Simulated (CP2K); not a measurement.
# A series of single points on CaSe

System: CaSe (Fm-3m, 2 atoms in the cell).
Method: Kohn-Sham DFT of a periodic cell, PBEsol, GTH-PBE with UZH-TZVP basis, no spin polarisation (CP2K 2026.2).

The 6 runs differ only in the geometry, by an even scaling of the cell at fixed fractional positions. The structure derives from an entry of the Crystallography Open Database.

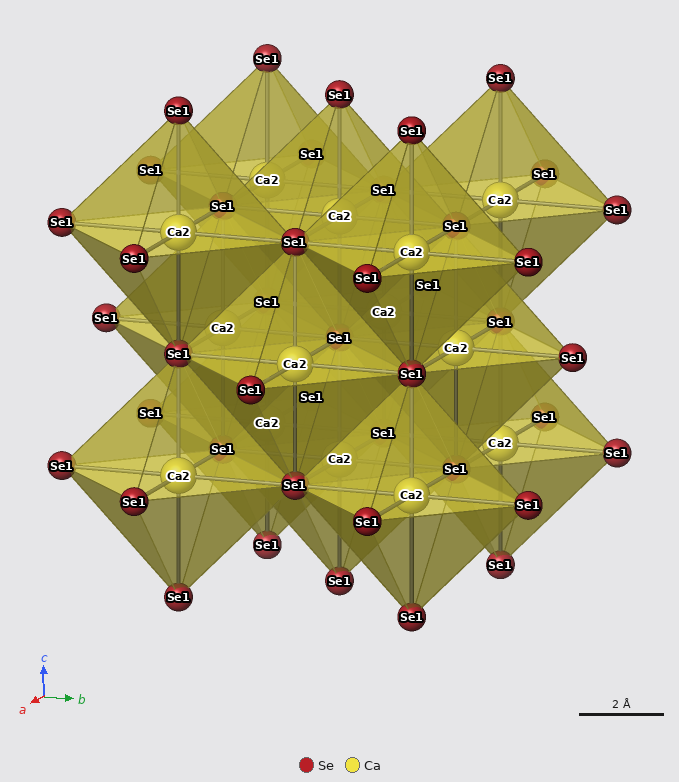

Figure 1. The structure of run 4 (polyhedral view of the cell 4 times as large as that of the calculation, set on its symmetry axes, seen slightly off an axis; polyhedra are completed across the faces of the cell; atoms are numbered from 1 in the order of the input).

**Input of run 4**
```
&GLOBAL
  PROJECT case_eos
  RUN_TYPE ENERGY_FORCE
  PRINT_LEVEL LOW
&END GLOBAL
&FORCE_EVAL
  METHOD QS
  STRESS_TENSOR ANALYTICAL
  &DFT
    BASIS_SET_FILE_NAME BASIS_MOLOPT_UZH
    POTENTIAL_FILE_NAME POTENTIAL_UZH
    WFN_RESTART_FILE_NAME previous-RESTART.kp
    &MGRID
      CUTOFF 450
      REL_CUTOFF 60
      NGRIDS 5
    &END MGRID
    &QS
      METHOD GPW
      EPS_DEFAULT 1.0E-10
    &END QS
    &KPOINTS
      SCHEME MONKHORST-PACK 8 8 8
      GAMMA_CENTERED T
      SYMMETRY T
      SYMMETRY_BACKEND SPGLIB
    &END KPOINTS
    &SCF
      SCF_GUESS RESTART
      EPS_SCF 1.0E-6
      MAX_SCF 100
      ADDED_MOS 10
      CHOLESKY OFF
      EPS_EIGVAL 1.0E-7
      &DIAGONALIZATION ON
        ALGORITHM STANDARD
      &END DIAGONALIZATION
      &MIXING ON
        METHOD BROYDEN_MIXING
        ALPHA 0.4
        BETA 1.5
        NBUFFER 8
      &END MIXING
      &SMEAR ON
        METHOD FERMI_DIRAC
        ELECTRONIC_TEMPERATURE [K] 580.226
      &END SMEAR
    &END SCF
    &XC
      &XC_FUNCTIONAL
        &GGA_X_PBE_SOL
        &END GGA_X_PBE_SOL
        &GGA_C_PBE_SOL
        &END GGA_C_PBE_SOL
      &END XC_FUNCTIONAL
    &END XC
    &PRINT
      &KPOINTS ON
      &END KPOINTS
      &MULLIKEN ON
      &END MULLIKEN
      &MO ON
        ENERGIES T
        OCCUPATION_NUMBERS T
        &EACH
          QS_SCF 0
        &END EACH
        ADD_LAST NUMERIC
      &END MO
    &END PRINT
  &END DFT
  &SUBSYS
    &CELL
      ABC 4.2081009667 4.2081009667 4.2081009666
      ALPHA_BETA_GAMMA 59.9999999994 59.9999999986 59.9999999991
      PERIODIC XYZ
    &END CELL
    &COORD
      SCALED
      Se  0.5000000000 0.5000000000 0.5000000000
      Ca  0.0000000000 0.0000000000 0.0000000000
    &END COORD
    &KIND Se
      BASIS_SET TZVP-MOLOPT-PBE-GTH-q6
      POTENTIAL GTH-PBE-q6
    &END KIND
    &KIND Ca
      BASIS_SET TZVP-MOLOPT-PBE-GTH-q10
      POTENTIAL GTH-PBE-q10
    &END KIND
    &PRINT
      &ATOMIC_COORDINATES ON
      &END ATOMIC_COORDINATES
      &CELL ON
      &END CELL
      &SYMMETRY ON
      &END SYMMETRY
    &END PRINT
  &END SUBSYS
  &PRINT
    &FORCES ON
    &END FORCES
    &STRESS_TENSOR ON
    &END STRESS_TENSOR
  &END PRINT
&END FORCE_EVAL
```

Command:
```bash
OMP_NUM_THREADS=1 cp2k.psmp -i case_eos.inp -o case_eos.out
```

Run 3 has the same physical settings and fractional positions; its lattice vectors (Å) are:
```
   4.152358    0.000000    0.000000
   2.076179    3.596047    0.000000
   2.076179    1.198682    3.390386
```

**Results, with one run withheld**

```tsv
run	volume per atom (Å³)	free energy per atom, from the lowest run given (meV)	pressure (GPa)	gap on the mesh (eV)
1	24.280	11.28	3.25	1.95
2	24.796	2.91	1.96	2.01
3	25.313	?	?	?
4	26.346	0.00	−1.20	2.17
5	26.863	5.27	−2.05	2.22
6	27.379	13.15	−2.82	2.26
```

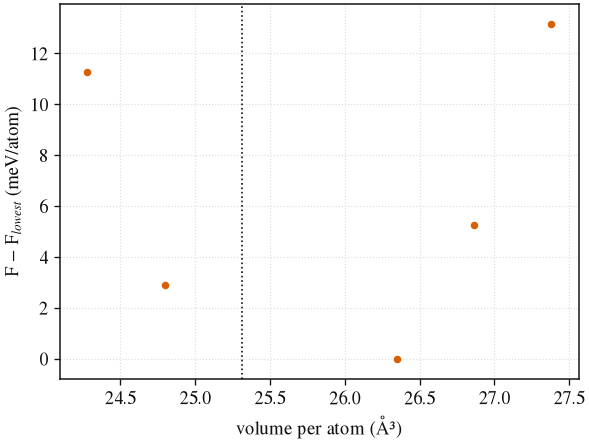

Figure 2. Free energy per atom of the runs given; the dotted line marks run 3.

Fit the runs given and predict run 3.

A cubic polynomial in V^(−2/3) (the Birch–Murnaghan form), fitted to the 5 runs given, misses them by under 0.01 meV per atom. With x = V^(−2/3) − 0.11428 Å⁻², it reads F = −2.2605 − 758.99 x + 6.9588e+05 x² + 4.1874e+05 x³ (meV per atom). At run 3 it gives −1.51 meV per atom, and the run itself gives −1.51. The slope of the fit gives a pressure −dF/dV of 0.80 GPa there, and the run prints 0.80 GPa. The fit has its minimum at 25.701 Å³ per atom, where V d²F/dV² gives 50.9 GPa: the bulk modulus at this level, since symmetry fixes the shape and the positions. The gap on the mesh goes, without turning, from 1.95 eV in run 1 to 2.26 eV in run 6; run 3 has 2.07 eV. These are gaps of this functional on this mesh, which can miss the band edges; they aren't the measured gap.

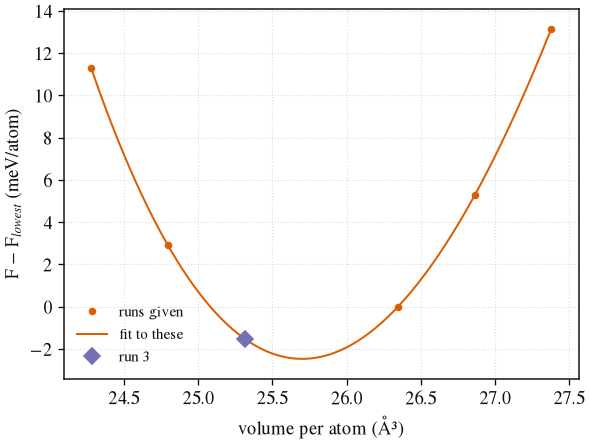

Figure 3. The fit and the withheld run.

**Some lines of the output (run 3)**
```
[...]
 MO| Band gap:            0.196156 a.u.          5.337684 eV
 MO| Band gap:            0.177441 a.u.          4.828414 eV
 MO| Band gap:            0.141231 a.u.          3.843104 eV
 MO| Band gap:            0.117947 a.u.          3.209497 eV
 MO| Band gap:            0.132894 a.u.          3.616228 eV
 MO| Band gap:            0.169507 a.u.          4.612518 eV
 MO| Band gap:            0.212613 a.u.          5.785498 eV
 MO| Band gap:            0.213025 a.u.          5.796705 eV
 MO| Band gap:            0.191344 a.u.          5.206740 eV
 MO| Band gap:            0.168572 a.u.          4.587083 eV
 MO| Band gap:            0.161530 a.u.          4.395444 eV
 MO| Band gap:            0.193607 a.u.          5.268316 eV
 MO| Band gap:            0.226746 a.u.          6.170082 eV
 MO| Band gap:            0.195556 a.u.          5.321363 eV
```

Cost: 6 timed runs behind this (PBEsol single point; inputs of 2 atoms) took 23 to 26 s of wall time each (median 25 s), on one thread of Intel Xeon 6975P-C (Granite Rapids). The hosts were shared with other jobs.
